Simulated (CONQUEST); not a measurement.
**Energy of KI along an even scaling of the cell**

System: KI (4 atoms in the cell).
Method: Kohn-Sham DFT of a periodic cell, PBE, PseudoDojo NC PBE, no spin polarisation (CONQUEST 1.3).

The 7 runs differ only in the geometry, by an even scaling of the cell at fixed fractional positions. The structure derives from an entry of the Crystallography Open Database.

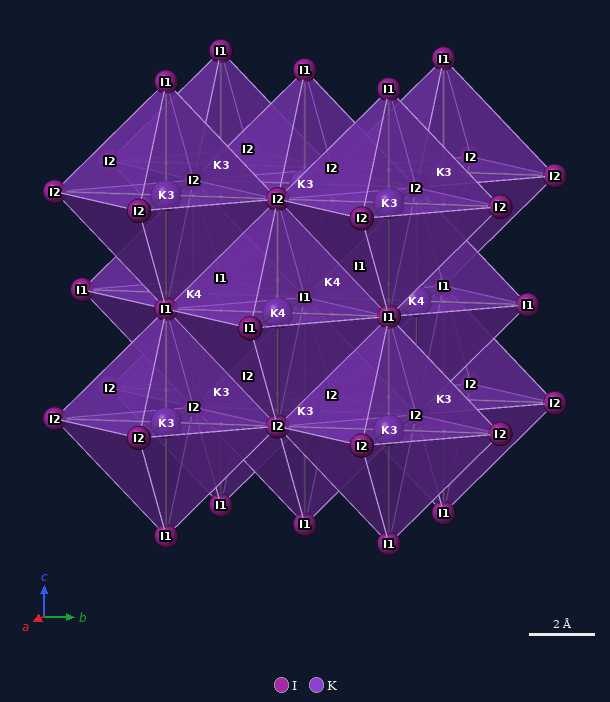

Figure 1. The structure of run 4 (polyhedral view of the cell 2 times as large as that of the calculation, set on its symmetry axes, seen slightly off an axis; polyhedra are completed across the faces of the cell; atoms are numbered from 1 in the order of the input).

### Input of run 4
```
IO.Title KI
IO.Coordinates coords.dat
IO.FractionalAtomicCoords T
IO.Iprint 2
IO.Iprint_init 1
General.NumberOfSpecies 2
General.PseudopotentialType hamann
AtomMove.TypeOfRun static
AtomMove.FullStress T
Grid.PointsAlongX 48
Grid.PointsAlongY 48
Grid.PointsAlongZ 72
DM.SolutionMethod diagon
Diag.MPMesh T
Diag.GammaCentred T
Diag.MPMeshX 6
Diag.MPMeshY 6
Diag.MPMeshZ 4
Diag.kT 0.00183747
minE.SCTolerance 1e-6
SC.MaxIters 100
IO.AtomChargeOutput T
%block ChemicalSpeciesLabel
1 126.900 I
2 39.100 K
%endblock
```

Command:
```bash
OMP_NUM_THREADS=1 Conquest
```

Lattice vectors (Å) and fractional positions of run 4:
```
   4.996098    0.000000    0.000000
   0.000000    4.996098    0.000000
   0.000000    0.000000    7.065550
I   0.000000  0.000000  0.500000
I   0.500000  0.500000  0.000000
K   0.000000  0.000000  0.000000
K   0.500000  0.500000  0.500000
```

Run 3 has the same physical settings and fractional positions; its lattice vectors (Å) are:
```
   4.962566    0.000000    0.000000
   0.000000    4.962566    0.000000
   0.000000    0.000000    7.018129
```

### Results, with one run withheld

| run | volume per atom (Å³) | free energy per atom, from the lowest run given (meV) | pressure (GPa) | gap on the mesh (eV) |
| --- | --- | --- | --- | --- |
| 1 | 41.445 | 24.61 | 1.89 | 4.12 |
| 2 | 42.327 | 15.16 | 1.54 | 4.05 |
| 3 | 43.209 | ? | ? | ? |
| 4 | 44.091 | 3.77 | 0.61 | 3.93 |
| 5 | 44.973 | 1.20 | 0.35 | 3.87 |
| 6 | 45.854 | 0.00 | 0.05 | 3.82 |
| 7 | 46.736 | 0.58 | −0.21 | 3.76 |

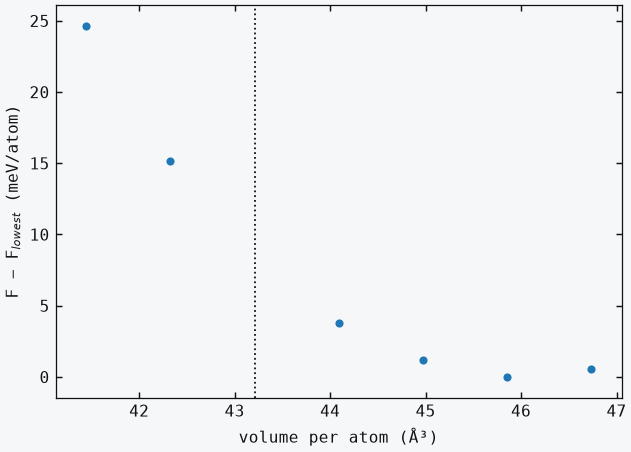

Figure 2. Free energy per atom of the runs given; the dotted line marks run 3.

What should run 3 give?

A cubic polynomial in V^(−2/3) (the Birch–Murnaghan form), fitted to the 6 runs given, misses them by at most 0.11 meV per atom. With x = V^(−2/3) − 0.08003 Å⁻², it reads F = 3.4622 + 3200.6 x + 7.8726e+05 x² + 1.3184e+07 x³ (meV per atom). At run 3 it gives 8.36 meV per atom, and the run itself gives 8.12. The slope of the fit gives a pressure −dF/dV of 1.03 GPa there, and the run prints 0.99 GPa. The fit has its minimum at 46.010 Å³ per atom, where V d²F/dV² gives 13.2 GPa: the bulk modulus at this level, since symmetry fixes the shape and the positions. The gap on the mesh goes, without turning, from 4.12 eV in run 1 to 3.76 eV in run 7; run 3 has 3.99 eV. These are gaps of this functional on this mesh, which can miss the band edges; they aren't the measured gap.

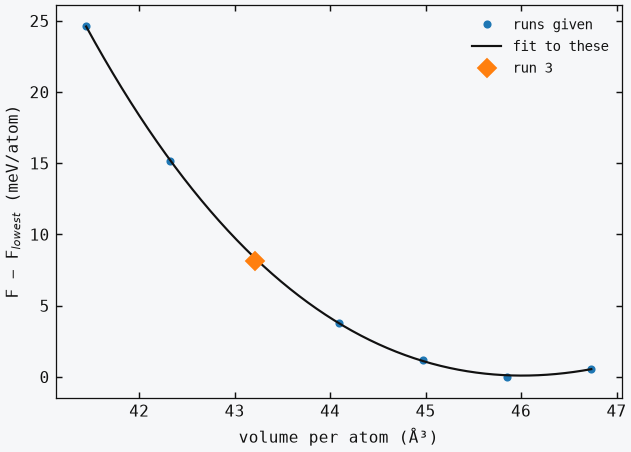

Figure 3. The fit and the withheld run.

### Some lines of the output (run 3)
```
[...]
      Using Fermi-Dirac smearing
          DFT Total Energy                 :       -86.142832980561110 Ha
          DFT Total Energy                 :       -86.149383845771411 Ha
          DFT Total Energy                 :       -86.149610655904780 Ha
          DFT Total Energy                 :       -86.149624768414711 Ha
          DFT Total Energy                 :       -86.149624804729726 Ha
          DFT Total Energy                 :       -86.149624809863766 Ha
      |* DFT total energy        =       -86.149624809863766 Ha
    force: Average pressure:      0.98594926 GPa
```

Notes: Points of doubt noted for this run: small atomic basis. With a small basis of atomic orbitals these values can differ much from converged plane-wave results.

Cost: 7 timed runs behind this (PBE equation of state) needed 24 to 26 s of wall time each (median 26 s), on one thread of AMD EPYC 7B13 (Zen 3). The hosts were shared with other jobs, which can slow a run.
